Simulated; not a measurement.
Read the following structure.

```
CELL_PARAMETERS angstrom
3.20250 0.00000 0.00000
0.00000 3.20250 0.00000
0.00000 0.00000 7.81573
ATOMIC_POSITIONS crystal
Si 0.00000 0.00000 0.33450
Si 0.50000 0.50000 0.16550
W 0.00000 0.00000 0.00000
Si 0.50000 0.50000 0.83450
Si 0.00000 0.00000 0.66550
W 0.50000 0.50000 0.50000
```

Give a crystallographic description of this input.

Chemical formula Si$_{2}$W. Space group: I4/mmm (No. 139). Lattice: body-centred tetragonal. One cell contains 4 Si, 2 W, 6 atoms in all. The coordination shell of W holds ten Si at 2.61 Å. Some metal-metal contacts may not be counted. The bonds build a three-dimensional framework.

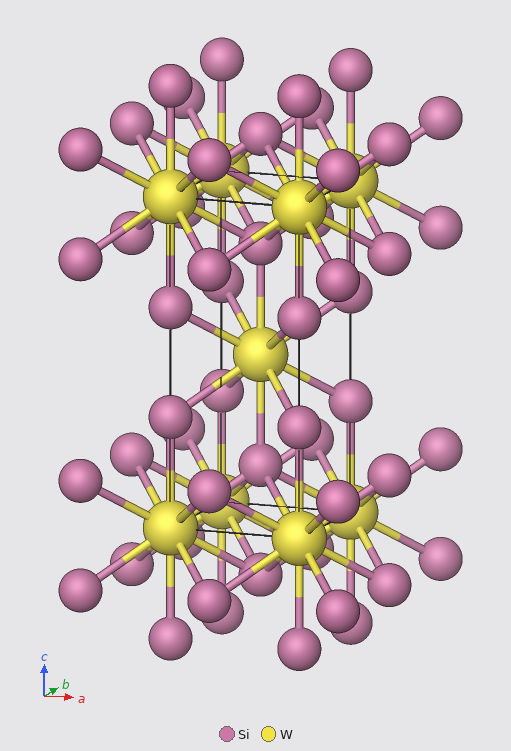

Drawn in the ball-and-stick manner and seen slightly off an axis. Atoms at the boundary of the conventional unit cell (the box) are drawn once for each face, edge or corner they touch. Some neighbours outside the box are added. Colours: silicon pink, tungsten yellow.

It derives from a structure as deposited in the Crystallography Open Database. Earlier steps of the study may have refined or changed the cell and positions. The program was used for an electronic-structure calculation on it.

Run time: a run of the PBEsol single point behind this (6 atoms in its input) took 5.8 s (wall time) on one thread of Intel Xeon 6975P-C (Granite Rapids), with a peak memory of 0.53 GiB. Launch command: `dft run input.yaml --threads 1 --pin off --max-ram 2560MiB --backend cpu --events-out ev --progress --plain --runs-dir out`. The host was shared, and the program was a development build.
